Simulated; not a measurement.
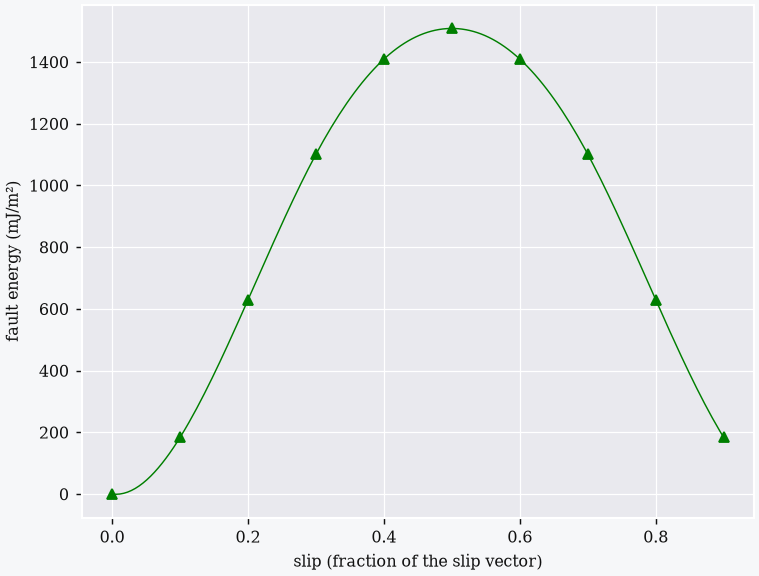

The plot gives the computed fault energy against slip.

Computed with an electronic-structure code: rigid slide of a crystal across a plane by tilting cell vector c, one fault a cell, unrelaxed, by plane-wave density functional theory with PAW datasets, free energies less that of the undisturbed cell; scalar-relativistic. Level: PBE, no spin polarisation.

Question: For which of these solids was it computed?
A. VP₂, C2/m (No. 12), 13.7 Å³/atom
B. AlN, P6_3mc (No. 186), 10.6 Å³/atom
C. Rh, Fm-3m (No. 225), 13.8 Å³/atom

Answer: C, Rh: fault energy from 0.0 mJ/m² to 1508.5 mJ/m². The others give: AlN, fault energy from 0.0 mJ/m² to 7683.0 mJ/m²; VP₂, fault energy from 0.0 mJ/m² to 3071.4 mJ/m².

For AlN, limits of the calculation: odd k mesh can miss points on the zone edge.

For Rh, limits of the calculation: reference crystal is not relaxed.

Timing: 21 of the runs behind this (PBE single point; inputs of 6 to 16 atoms) needed 6.5 s to 1.8 min of wall time each (median 25 s), on 2 threads of various Arm Neoverse and Intel Xeon processors. The hosts were shared, and the program was a development build.
